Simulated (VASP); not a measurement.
```
Ru
1.0
     2.68952    0.00000    0.00000
    -1.34476    2.32920    0.00000
     0.00000    0.00000   23.37788
Ru
4
Direct
  0.66667 0.33333 0.36359
  0.33333 0.66667 0.45453
  0.66667 0.33333 0.54510
  0.33333 0.66667 0.63300
```

Not relaxed (largest force 0.7 eV/Å).

Level of theory: Kohn-Sham DFT of a periodic cell, PBEsol, VASP PAW PBE potentials, recommended in VASP 6.6.1.

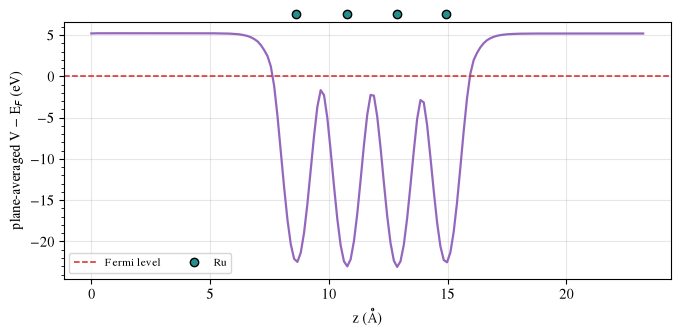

Ru (slab). Plane average of the electrostatic potential energy of an electron across the slab. Circles mark the heights of the atoms.

Question: How far above the Fermi level of the calculation is the vacuum level?

Answer: 5.2 eV.

Question: What are the slab's thickness and the vacuum gap?

Answer: The outermost nuclei are 6.3 Å apart, in 4 atomic planes; the rest of the cell's height, 17.1 Å, is vacuum.

Cost: the PBEsol single point behind this (4 atoms in its input) took 2.1 min on one MPI rank of Intel Xeon Platinum 8488C (Sapphire Rapids). Command: `mpirun -np 1 vasp_std > vasp.out`. The host was shared with other jobs.
